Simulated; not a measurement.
## Mending a geometry relaxation on ScB₂

System: ScB₂ (3 atoms in the cell).
Method of run 1: DFT, PBE-sol, plane waves, PAW.

The structure derives from an entry of the Crystallography Open Database. Text and figures count atoms from 1; the logs count them from 0 in places.

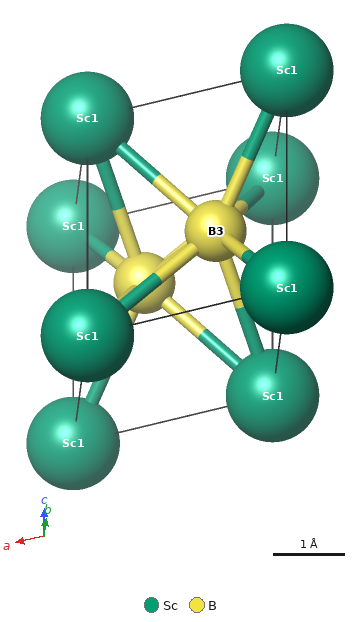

The structure as given in the input (ball-and-stick view of the cell of the calculation, seen at an oblique angle; atoms are numbered from 1 in the order of the input). An atom can appear more than once, as a periodic image.

### Input, run 1
```yaml
crystal:
  lattice:
    - [3.15, 0.0, 0.0]
    - [-1.575, 2.7279800219, 0.0]
    - [0.0, 0.0, 3.52]
  atoms:
    - { symbol: Sc, position: [0.0, 0.0, 0.0] }
    - { symbol: B, position: [0.6666666667, 0.3333333333, 0.5] }
    - { symbol: B, position: [0.3333333333, 0.6666666667, 0.5] }
hamiltonian:
  xc: PBE-sol
  pseudopotentials: { kind: paw }
kpoints:
  mp_grid: { grid: [10, 10, 8] }
scf:
  occupations: { method: fermi_dirac, width: 0.05 }
  max_iter: 50
output:
  forces: true
  stress: true
  eigenvalues: true
relax:
  f_tol: 0.01
  max_steps: 40
  cell: { stress_tol: 0.05 }
```

Launched with:
```bash
dft run input.yaml --threads 2 --pin off --max-ram 5632MiB --backend cpu --events-out ev --progress --plain --runs-dir out
```

Hardware: 2 threads of Arm Neoverse V1, 24 GiB of memory available, shared host.

### Output (run 1)
```
Error: YAML parse error: error: line 11 column 7: hamiltonian.xc: unknown variant `PBE-sol`, expected one of `lda`, `lda-pw`, `pw92`, `pbe`, `pbesol`, `rpbe`, `revpbe`, `blyp`, `pbe0`, `revpbe0`, `b3lyp`, `b3lyp5`, `hse06`, `wpbeh`, `hiss`, `lc_wpbe`, `cam_b3lyp`, `hf`, `r2scan`, `r2scanh`, `r2scan0`, `r2scan50`
  --> <input>:11:7
   |
 9 |     - { symbol: B, position: [0.3333333333, 0.6666666667, 0.5] }
10 | hamiltonian:
11 |   xc: PBE-sol
   |       ^ hamiltonian.xc: unknown variant `PBE-sol`, expected one of `lda`, `lda-pw`, `pw92`, `pbe`, `pbesol`, `rpbe`, `revpbe`, `blyp`, `pbe0`, `revpbe0`, `b3lyp`, `b3lyp5`, `hse06`, `wpbeh`, `hiss`, `lc_wpbe`, `cam_b3lyp`, `hf`, `r2scan`, `r2scanh`, `r2scan0`, `r2scan50`
12 |   pseudopotentials: { kind: paw }
13 | kpoints:
   |
```

Diagnose this run and give a change of the input that cures it.

A setting was made wrong on purpose: an unknown functional (`hamiltonian.xc`). The program refused the input: “YAML parse error: error: line 11 column 7: hamiltonian.xc: unknown variant `PBE-sol`, expected one of `lda`, `lda-pw`, `pw92`, `pbe`, `pbesol`, `rpbe`, `revpbe`, `blyp`, `pbe0`, `revpbe0`, `b3lyp`, `b3lyp5`, `hse06`, `wpbeh`, `hiss`, `lc_wpbe`, `cam_b3lyp`, `hf`, `r2scan`, `r2scanh`, `r2scan0`, `r2scan50` …”

A run of the same system that converges differs from this input as follows (lines with − go, lines with + come):
```diff
-  xc: PBE-sol
+  xc: pbesol
-  max_iter: 50
```

### Output, shortened to warnings, some set-up lines, iterations and results (run 2)
```
Basis set: ecut = 420 eV, 563 PW (Γ), exchange–correlation on 48×48×48 points (8 copies of the dense FFT grid, shifted against one another)
Symmetry: 24 space group operations
k-points: 70 of 800
Initial density: superposition of atomic densities (neutral atoms: chi_scale 0, normalization atom), corrected by the library's trained network
[...]
SCF iter   1: F=—  HF=-2419.386079 eV  |F-HF|=—  |Δ(HF+E_count)|=         —  Δρ=3.97e-3  dr2=4.39e-3  ethr=1.77e-3  ⟨swp⟩=4.3  Hψ=4303  notcnv=0
SCF iter   2: F=—  HF=-2419.384619 eV  |F-HF|=—  |Δ(HF+E_count)|=   1.46e-3  Δρ=2.22e-3  dr2=1.75e-3  ethr=2.58e-5  ⟨swp⟩=2.7  Hψ=2021  notcnv=0  defer=7
SCF iter   3: F=—  HF=-2419.384045 eV  |F-HF|=—  |Δ(HF+E_count)|=   5.75e-4  Δρ=1.90e-4  dr2=5.20e-6  ethr=1.03e-5  ⟨swp⟩=2.1  Hψ=1213  notcnv=0  defer=7
SCF iter   4: F=—  HF=-2419.384032 eV  |F-HF|=—  |Δ(HF+E_count)|=   1.31e-5  Δρ=3.89e-5  dr2=2.80e-7  ethr=3.06e-8  ⟨swp⟩=2.4  Hψ=1501  notcnv=0  defer=7
SCF iter   5: F=-2419.384032 eV  HF=-2419.384032 eV  |F-HF|=4.11e-9  |Δ(HF+E_count)|=   1.02e-7  Δρ=3.40e-6  dr2=5.46e-9  ethr=1.65e-9  ⟨swp⟩=2.6  Hψ=1456  notcnv=0  defer=7
[... 32 lines ...]
SCF iter   6: F=-2419.395790 eV  HF=-2419.395790 eV  |F-HF|=4.55e-13  |Δ(HF+E_count)|=    0.00e0  Δρ=1.66e-9  dr2=4.94e-16  ethr=1.00e-12  ⟨swp⟩=1.0  Hψ=910  notcnv=0
SCF iter   7: F=-2419.395790 eV  HF=-2419.395790 eV  |F-HF|=4.55e-13  |Δ(HF+E_count)|=  9.09e-13  Δρ=3.03e-10  dr2=1.16e-17  ethr=1.00e-12  ⟨swp⟩=1.0  Hψ=910  notcnv=0
SCF iter   8: F=-2419.395790 eV  HF=-2419.395790 eV  |F-HF|=0.00e0  |Δ(HF+E_count)|=    0.00e0  Δρ=4.58e-11  dr2=5.88e-19  ethr=1.00e-12  ⟨swp⟩=1.2  Hψ=2113  notcnv=0
SCF 5 converged in 8 iterations: F = -2419.395790 eV  dr2 = 5.88e-19
relax step   5: F+E_penalty+E_count = -2419.39578992 eV  Δ(F+E_penalty+E_count) = +7.043e-4 eV  max|allowed force component| = 2.591e-16 eV/Å  Δτ_max = 0.0000 Å  P = -0.044 …
basis re-selected at this cell: Δ(F+E_penalty+E_count) = +7.043e-4 eV, ΔP = -0.026 GPa vs the last step (what re-selecting the basis moved, of the pressure what is left beyond the Pulay correction that the steps carried, after the strain that the cell walked since its last selection, with what the …
SCF converged after 8 iterations
Free energy (F): -2419.395790 eV
Harris-Foulkes:  -2419.395790 eV  (|F-HF|=0.00e0)
Internal energy: -2419.387631 eV  (E = F + TS)
E sigma→0 (E₀):  -2419.391711 eV
Entropy (-TS):   -0.008159 eV (-2.720 meV/atom)
Fermi energy:    12.273856 eV
--- Per-component energies (eV) ---
  E_band       = -86.100853
  E_kinetic    = 362.984387
  E_local      = -725.657244  (includes V_loc(G=0)·N_el)
  E_nonlocal   = 105.092929
  E_hartree    = 250.562690
  E_xc         = -170.136944
  E_vxc        = -208.550742  (∫ρ·V_xc dr)
  E_paw        = -1082.824431  (= ΣΔE_a)
  E_vpaw       = -121.095565  (= ΣTr[D̂ρ^β])
  E_aug_tail   = 0.000001  (compensation charges beyond the density's cutoff)
  E_ewald      = -1159.567466
  E_core_change = 0.158447  (= ΣΔE_core)
  E_smearing   = -0.008159  (= −TS)
  E_closure    = -0.000000  (closes the sum)
  Σ components = -2419.395790   (vs F -2419.395790, Δ=0.00e0)
--- Forces (eV/Å), atoms counted from 1 ---
  atom   1  Sc     0.00000000    -0.00000000     0.00000000
  atom   2  B      0.00000000    -0.00000000     0.00000000
  atom   3  B     -0.00000000     0.00000000    -0.00000000
  max |Σ_I F_I| component: 3.70e-17 eV/Å
--- Stress (GPa, compression-positive) ---
       -0.042803      -0.000000       0.000000
        0.000000      -0.042803       0.000000
        0.000000       0.000000      -0.046961
  P = ⅓ Tr σ = -0.0442 GPa (-0.442 kbar)
--- Relaxed structure (4 steps of the walk, 4 accepted, 1 SCFs on fresh bases) ---
  F+E_penalty+E_count = -2419.39578992 eV   max|allowed force component| = 2.591e-16 eV/Å   (the final SCF, on the basis selected at the relaxed cell)
  cell:  # Å, volume = 29.4920 Å³
    - [3.125321359568392, 2.0768970148069494e-33, 1.0121695529219092e-18]
    - [-1.562660679784196, 2.7066076923763474, -5.06084776460954e-19]
    - [1.131059309936134e-18, 8.703187490653067e-34, 3.486451341916615]
  atoms:
    - { symbol: Sc, position: [-4.922388133571108e-35, 7.648238218981957e-35, 0.0] }
[...]
```

### The two runs side by side

```tsv
quantity	run 1	run 2
outcome	refused	converged
free energy per atom (eV)	–	−806.4653
gap on the mesh (eV)	–	0.00
pressure (GPa)	–	−0.04
volume per atom (Å³)	–	9.83
largest force (eV/Å)	–	0.000
SCF iterations	–	32
irreducible k-points	–	70
```
